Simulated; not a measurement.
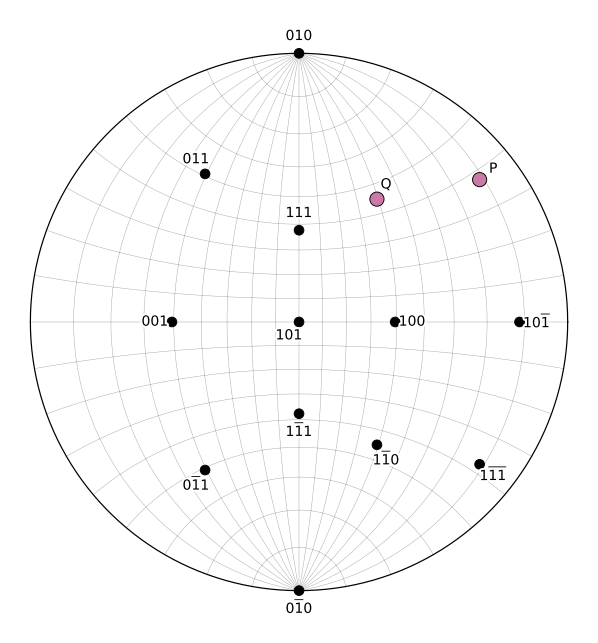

For HgPd, a calculation's input that goes back to an entry of the Crystallography Open Database (an earlier step may have relaxed or displaced it): stereographic projection of plane normals (upper hemisphere) centred on (1 0 1). All values are computed from the atomic coordinates in the standard setting (tolerance 0.002 Å).

a = 3.030 Å, b = 3.030 Å, c = 3.692 Å, α = 90.00°, β = 90.00°, γ = 90.00°.

Question: Index the poles marked P, Q.

Answer: P is (1 1 −1), 81.1° from the centre; Q is (1 1 0), 56.9° from the centre.

Question: What is the angle between the normals of (1 −1 0) and (1 1 1), and what are their d_hkl = 1/|g|?

Answer: 90.0°; d = 2.143 Å and 1.853 Å.

Run time: the calculation behind this (2 atoms in its input) needed 94 s of wall time on one thread (processor not recorded). The program was a development build.
